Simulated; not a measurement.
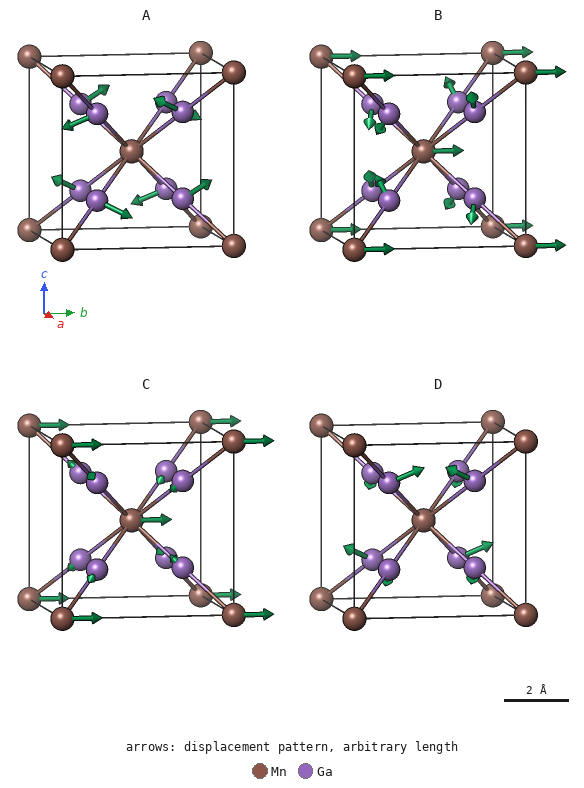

Four optical modes of a crystal of MnGa₄ at the zone centre, in no order (one member of each degenerate set). The green arrows give the relative displacements of the atoms. A ball-and-stick model of the conventional cell (2 times the calculation's cell), seen slightly off an axis. Lengths and directions refer to the drawn axes.

Computed with DFT PBEsol, scalar-relativistic, plane waves, PAW. Settings: plane-wave cutoff 420 eV; k-point mesh 12 × 12 × 12; occupations gaussian; smearing width 0.15 eV; collinear spin.

**Order them from the lowest to the highest frequency (imaginary ones first).**

A (53 cm⁻¹), D (158 cm⁻¹), B (184 cm⁻¹), C (348 cm⁻¹). A, E_u: The Mn atoms stay at rest; atoms of one kind move against one another, with no net shift of their sublattice. D, T₂u: The Mn atoms stay at rest; atoms of one kind move against one another, with no net shift of their sublattice. B, T₁u: The kinetic energy is shared as Ga 77 %, Mn 23 %. C, T₁u: The kinetic energy is shared as Mn 60 %, Ga 40 %. The crystal is metallic in this run.

Time and hardware: the PBEsol phonon run behind this took 5 min of wall time on 2 threads of Intel Xeon Platinum 8488C (Sapphire Rapids), with a peak memory of 2.4 GiB. Command: `dft run input.yaml --threads 2 --pin off --max-ram 5120MiB --backend cpu --events-out ev --progress --plain --runs-dir out`. The host was shared, and the program was a development build.
